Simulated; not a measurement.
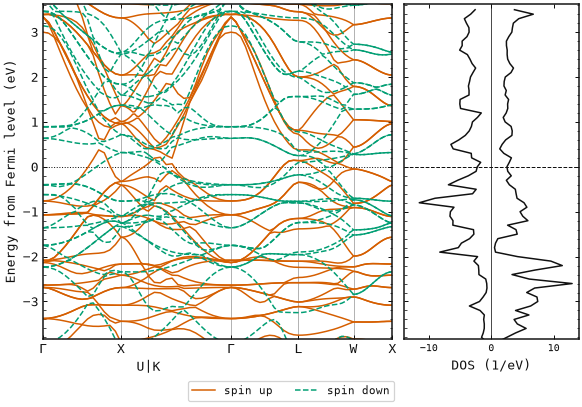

Band structure and density of states. Energies are counted from the Fermi level. Spin-down states are drawn negative.

Question: Which system does the plot belong to?
A. Ti2Co, space group Fd-3m (No. 227), 6 atoms in the cell; r2SCAN
B. ZrSnTe, space group P4/nmm (No. 129), 6 atoms in the cell; r2SCAN
C. MnPt3, space group Pm-3m (No. 221), 4 atoms in the cell; r2SCAN

Answer: A. A metal: 2 spin-up and 1 spin-down bands cross the Fermi level along this path. At L the nearest levels lie 0.18 eV below and 0.10 eV above the Fermi level. A face-centred cubic lattice: the path Γ–X–U|K–Γ–L–W–X runs through the special points of its Brillouin zone. The two spin channels differ: the cell has a net moment of 4.8 μB, with spin up in the majority.

DFT r2SCAN, scalar-relativistic, plane waves, PAW, spin-polarised, 10×10×10 k mesh, 500 eV cutoff.

The run may have settled in a state above the lowest, so this need not be the ground state.

Timing: 3 timed runs behind this (inputs of 4 to 6 atoms) needed 2.3 to 3.8 min of wall time each, on 1 to 2 threads of Arm Neoverse V1 or Intel Xeon Platinum 8259CL (Skylake/Cascade Lake). For example: r2SCAN single point, 2.3 min on 2 threads. The hosts were shared, so the times are rough. The program was a development build.
